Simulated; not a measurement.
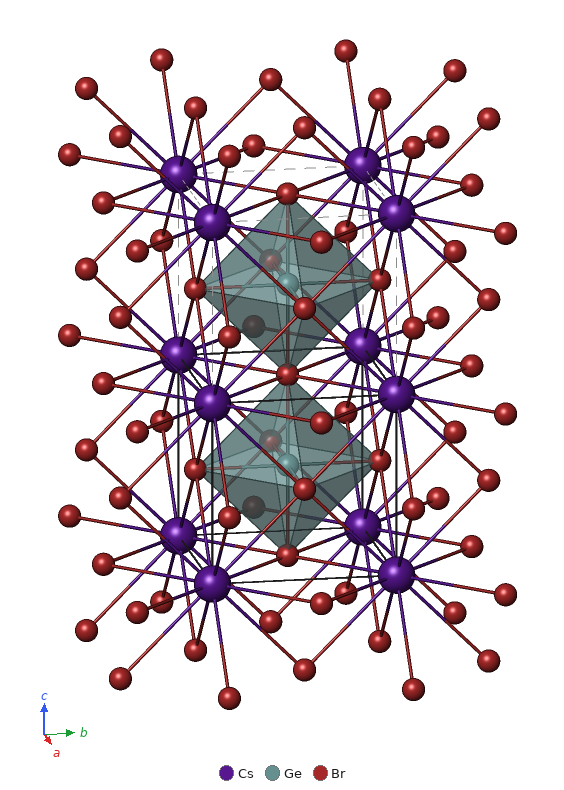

A polyhedral rendering, viewed slightly off an axis. The solid frame is a single conventional unit cell within a 1×1×2 block. Some atoms of the next cells are drawn as well.

Cell constants: a = 5.56 Å, b = 5.56 Å, c = 5.56 Å, α = 90.00°, β = 90.00°, γ = 90.00°.

The composition is CsGeBr3.

Determine the space group.

Pm-3m (No. 221), with Cs on 1a, Ge on 1b and Br on 3c.

Which textbook structure type do you recognise?

Cubic perovskite.

What is the coordination of Cs?

Each Cs has twelve Br in a cuboctahedral arrangement at about 3.9 Å.

The structure comes from a structure listed in the Materials Project. Earlier steps of the study may have refined or changed the cell and positions. A calculation with the program used it as input.

The PBE single point behind this (5 atoms in its input) took 0.66 s of wall time on 4 threads of AMD EPYC 9R45 (Zen 5), with a peak memory of 0.57 GiB. The host was shared, so the time is rough. The program was a development build.
